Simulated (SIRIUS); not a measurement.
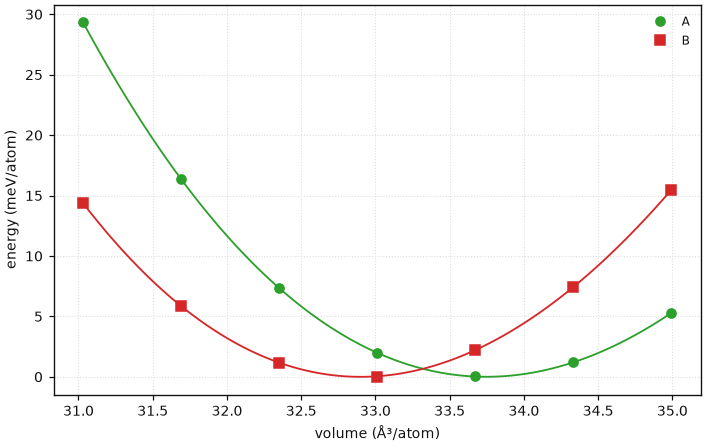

The figure compares two calculations of the energy against volume, each curve from its own zero. The first is for Y, space group P6_3/mmc (No. 194).

The cell holds 2 atoms.

Calculation (SIRIUS 7.12.0): all-electron LAPW DFT, no spin polarisation; energies at scaled volumes of the given cell, shape and fractions fixed, counted from the fit's minimum, third-order Birch-Murnaghan fit. Level: BLYP.

- k mesh: 8×8×5
- occupations: Fermi–Dirac
- smearing width: 0.05 eV
- potentials: all electron FP LAPW
- program settings: basis apw+lo standard, gk cutoff 3.46 1/bohr, pw cutoff 20 1/bohr

In the second, the level changes from BLYP to PBE. The second calculation uses k mesh 8×8×5.

Question: Which of A and B is the second calculation, and what did the change do?

Answer: B. The equilibrium volume falls from 33.75 to 32.90 Å³/atom (−2.5 %) and the bulk modulus rises from 38.6 to 40.3 GPa (+4.4 %).

For both, limits of the calculation: the atomic fractions, and in a volume scan the shape, are frozen while scaling, which makes layered, chain and framework solids too stiff.

V0 and the bulk modulus come from third-order Birch–Murnaghan fits.

Wall times with 2 atoms in the input: BLYP equation of state, 4.3 min on one thread of Intel Xeon Platinum 8581C (Emerald Rapids); PBE equation of state, 5.5 min on one thread of Arm Neoverse V2. The times give a sense of scale, and aren't a controlled comparison. The hosts were shared with other jobs, which can slow a run.
